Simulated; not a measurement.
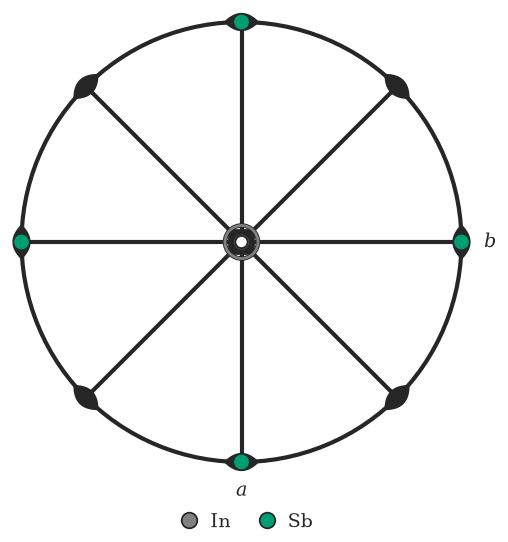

For InSb, the input geometry of an electronic-structure calculation (not necessarily at equilibrium): directions from one antimony atom at (0, 0, 1/2) to its bonded neighbours, in stereographic projection down c (filled: above the plane of the page or in it, open: below). The drawing is computed from the coordinates (standard cell, symmetry found to 0.002 Å).

Neighbours are counted up to 3.43 Å for In, 3.22 Å for Sb. The symmetry elements of the site are drawn in: heavy lines are mirror planes (a heavy rim: a mirror in the plane of the page); lens, triangle, square and hexagon are 2-, 3-, 4- and 6-fold axes, a lens in an open square is −4, a triangle in an open hexagon −6; thin dashed diameters join the ends of axes that lie in the page; a small open circle marks inversion.

```
In Sb
1.0
     3.07666    0.00000    0.00000
     0.00000    3.07666    0.00000
     0.00000    0.00000    6.21547
In Sb
1 1
Direct
  0.00000 0.00000 0.00000
  0.00000 0.00000 0.50000
```

Q: How many neighbours are there, and at what angles?

A: 6: 4 Sb at 3.08 Å, 2 In at 3.11 Å. Angles between bonds: 90° (12×), 180° (3×).

Q: What is the site's symmetry in the crystal?

A: Point group 4/mmm (D4h), order 16: one fourfold axis, four twofold axes, five mirror planes, an inversion centre. In No. 123, P4/mmm this is Wyckoff position 1b.

The PBEsol single point behind this (2 atoms in its input) needed 11 s on one thread (processor not recorded). Launch command: `dft run input.yaml --threads 1 --pin off --max-ram 1228MiB --backend cpu --events-out ev --progress --plain --runs-dir out`. The program was a development build.
